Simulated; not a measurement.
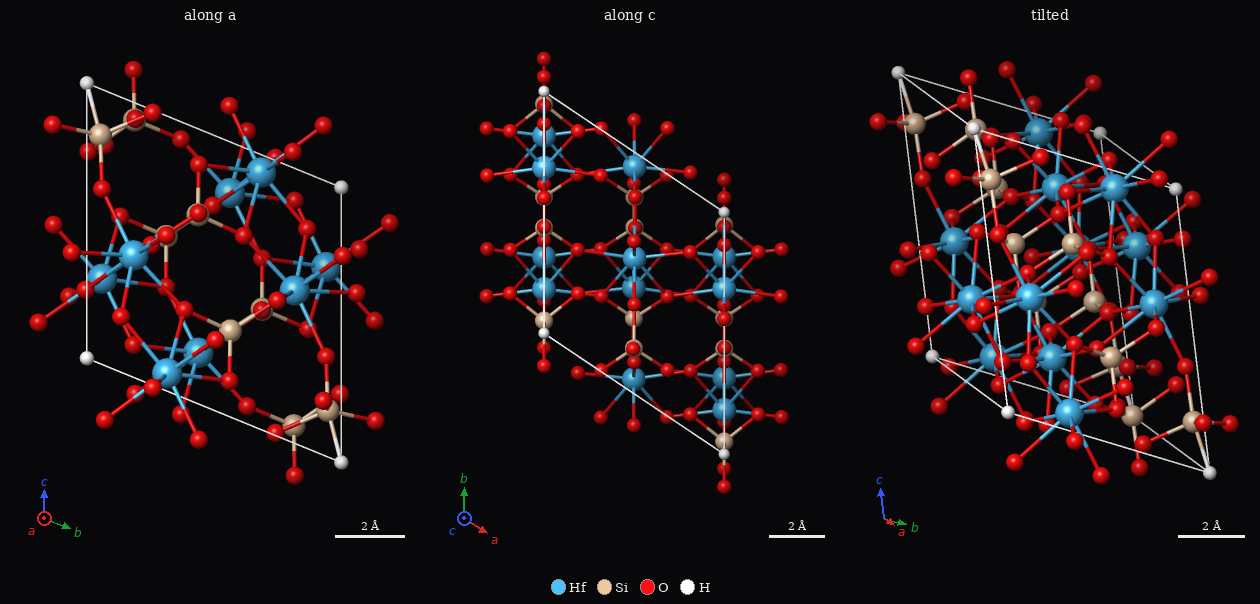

An orthographic ball-and-stick view of the structure, along the a axis, along the c axis and slightly off an axis. The parallelepiped is the simulation cell. Some atoms of the next cells are drawn as well.

Bond cut-offs: H–Si up to 1.72 Å, Hf–O up to 2.70 Å, O–Si up to 2.05 Å (cut-off distances).

The composition is Hf8Si8HO32.

> What surrounds each O atom?

Two Hf and one Si (about 2.1 to 2.3 Å to Hf, 1.6 to 1.7 Å to Si).

> In how many dimensions do the bonds extend?

The bonds build a three-dimensional framework.

It goes back to a structure as deposited in the Crystallography Open Database, repeated into a supercell with a point defect put in. The atoms were relaxed in a fixed cell with DFT PBE, scalar-relativistic, plane waves, PAW.

Time and hardware: the PBE relaxation behind this (49 atoms in its input) took 2.2 min of wall time on 4 threads of Intel Xeon Platinum 8375C (Ice Lake), with a peak memory of 2.3 GiB. The host was shared, so the time is rough. The program was a development build.
